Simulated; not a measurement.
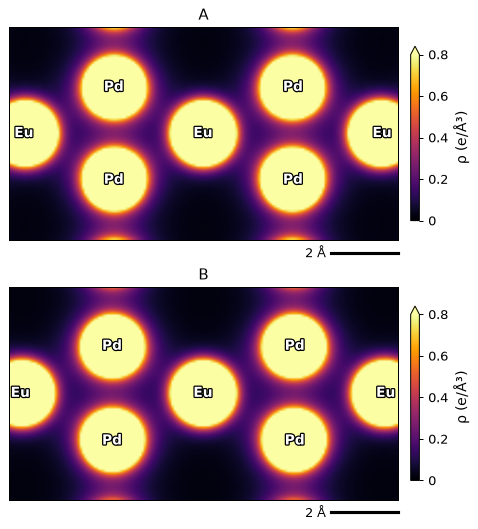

EuPd2. The valence charge density (pseudo) of two cells that differ in size, on the (110) plane of each (indices in the axes of the calculation cell), at one length scale and on one colour scale; one has 23.7 and the other 25.1 Å³ an atom.

The calculation used Kohn-Sham DFT of a periodic cell, PBE, built-in PAW.

The density is the valence pseudo-density of a PAW calculation; it isn't the true density close to the nuclei.

The larger cell:

```xyz
3
Lattice="-2.0063 2.0063 4.6835 2.0063 -2.0063 4.6835 2.0063 2.0063 -4.6835" Properties=species:S:1:pos:R:3 pbc="T T T"
Eu    0.0000    0.0000    0.0000
Pd    2.0063    0.0000    2.3418
Pd    0.0000    2.0063    2.3418
```

The smaller cell: a = 5.369 Å, b = 5.369 Å, c = 5.369 Å, α = 137.01°, β = 137.01°, γ = 62.42°.

Question: Which panel shows the smaller cell, and what does the compression change?

Answer: Panel A is the smaller cell, by 6 % in volume. From the larger cell to the smaller, Eu–Pd goes from 3.08 to 3.02 Å, and the density at its midpoint from 0.17 to 0.19 e/Å³; Pd–Pd goes from 2.84 to 2.78 Å, and the density at its midpoint from 0.26 to 0.29 e/Å³; the pressure goes from −4.4 to −1.2 GPa.

Run times: of two timed runs behind this (PBE single point; inputs of 3 atoms), the shorter took 23 s of wall time and the longer 26 s, on 2 threads of Arm Neoverse V1. Launch command: `dft run input.yaml --threads 2 --pin off --max-ram 5120MiB --backend cpu --events-out ev --progress --plain --runs-dir out`. The hosts were shared, and the program was a development build.
